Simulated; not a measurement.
A periodic structure is given below.

```yaml
crystal:
  lattice:
    - [4.23500, 0.00000, 0.00000]
    - [0.00000, 4.23500, 0.00000]
    - [0.00000, 0.00000, 4.27735]
  atoms:
    - { symbol: Na, position: [0.00000, 0.00000, 0.00000] }
    - { symbol: Na, position: [0.50000, 0.50000, 0.50000] }
```

**What would you see if this were drawn?**

The element is sodium. Strictly the space group is I4/mmm (No. 139, within 0.01 Å). It is a distorted form of a body-centred cubic structure, space group Im-3m (No. 229) within 0.25 Å: body-centred cubic (W type). The cell holds two atoms. Each Na has eight Na in a cubic arrangement at 3.68 Å. The bonds build a three-dimensional framework.

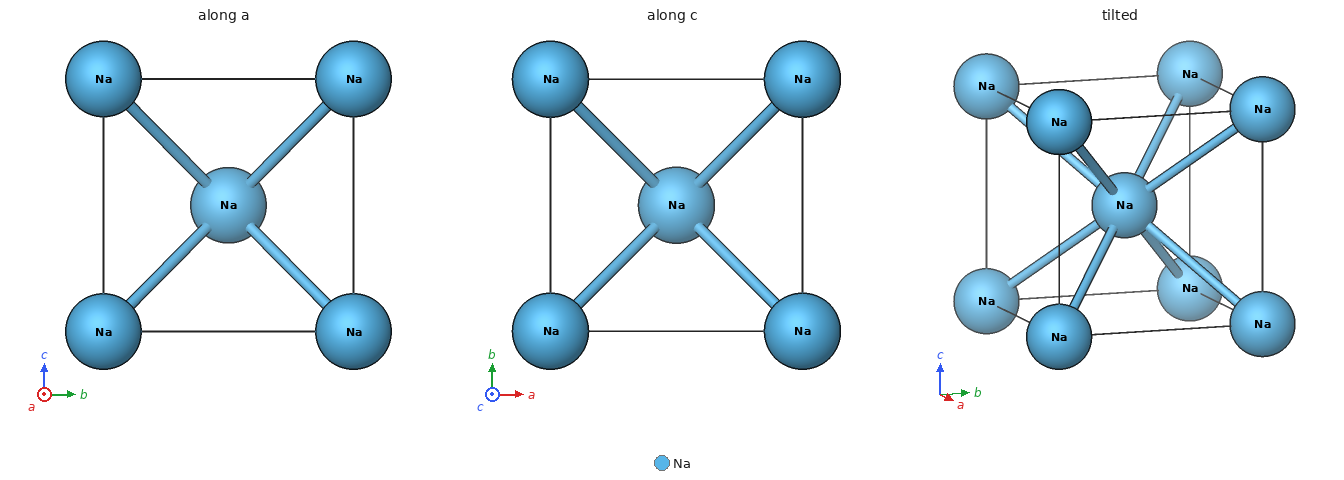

We look at a ball-and-stick model of the crystal along the a axis, along the c axis and slightly off an axis. Thin lines show the drawn cell (a repeat of the simulation cell), with boundary atoms drawn in all their periodic places.

It derives from a measured structure from the Crystallography Open Database. The cell was then strained or its atoms displaced on purpose. It was run through an electronic-structure code as a DFT input.

The run behind this needed 4.3 s on one thread of Intel Xeon Platinum 8375C (Ice Lake), with a peak memory of 0.32 GiB. The command was `dft run input.yaml --threads 1 --pin off --max-ram 3072MiB --backend cpu --events-out ev --progress --plain --runs-dir out`. The host was shared with other jobs. The program was a development build.
